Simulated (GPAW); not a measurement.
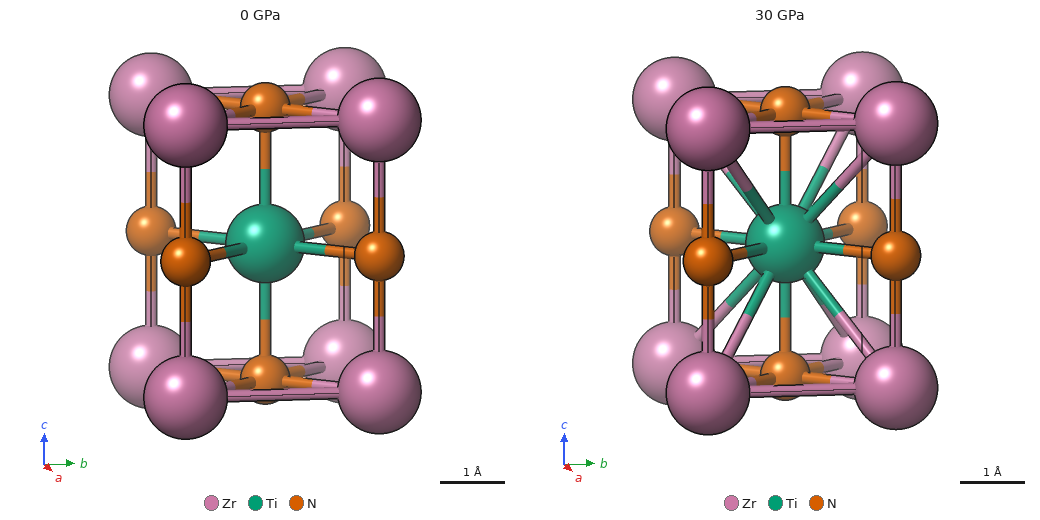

ZrTiN₂, space group P4/mmm (No. 123), relaxed (cell and atoms) under a series of hydrostatic pressures; the conventional cell is drawn at the lowest and the highest, to one scale (sticks follow a distance rule). The start was a structure listed in the Materials Project. It needn't be the stable form of this composition.

Alike in all runs: GPAW 26.7.0; functional PBEsol; potentials PAW data sets generated in the run's folder for this functional; cutoff 800 eV; k mesh 6 × 6 × 5 on the run's cell of 4 atoms; occupations fermi-dirac, width 0.05 eV; no spin polarisation; no spin-orbit coupling.

| pressure (GPa) | volume (Å³/atom) | a (Å) | c (Å) |
| --- | --- | --- | --- |
| -0.1 | 10.647 | 3.121 | 4.371 |
| 1.9 | ? | ? | ? |
| 5.0 | 10.459 | 3.103 | 4.345 |
| 10.1 | 10.289 | 3.086 | 4.323 |
| 20.2 | 9.989 | 3.055 | 4.282 |
| 30.2 | 9.730 | 3.028 | 4.246 |

> What equation of state do the given rows imply, and what volume does it predict for the missing row?

The fit gives V0 = 10.64 Å³/atom, B0 = 279 GPa and B0′ = 4.2, which puts the volume at 1.9 GPa at 10.57 Å³/atom. The run gave volume 10.569 Å³/atom; a 3.114 Å; c 4.360 Å.

> Which axis yields most up to 30 GPa?

The axes shrink nearly alike: a −3.0 %, c −2.9 %, against −8.6 % in volume.

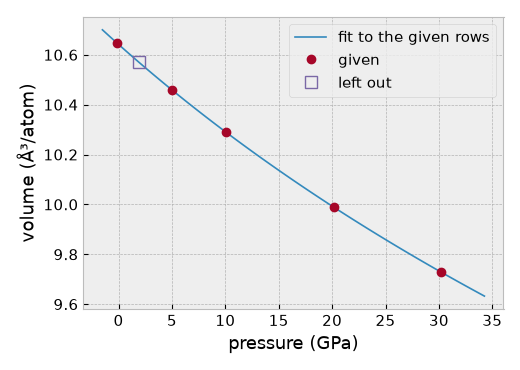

Volume against pressure, with the fit. The structure was kept in its own symmetry, so a change to another phase within this range wouldn't be seen.

Caveat: the grids may change between steps.

Time and hardware: 6 timed runs behind this (PBEsol cell relaxation; inputs of 4 atoms) needed 4.3 to 4.6 min of wall time each (median 4.5 min), on one thread of Arm Neoverse V1. The hosts were shared with other jobs.
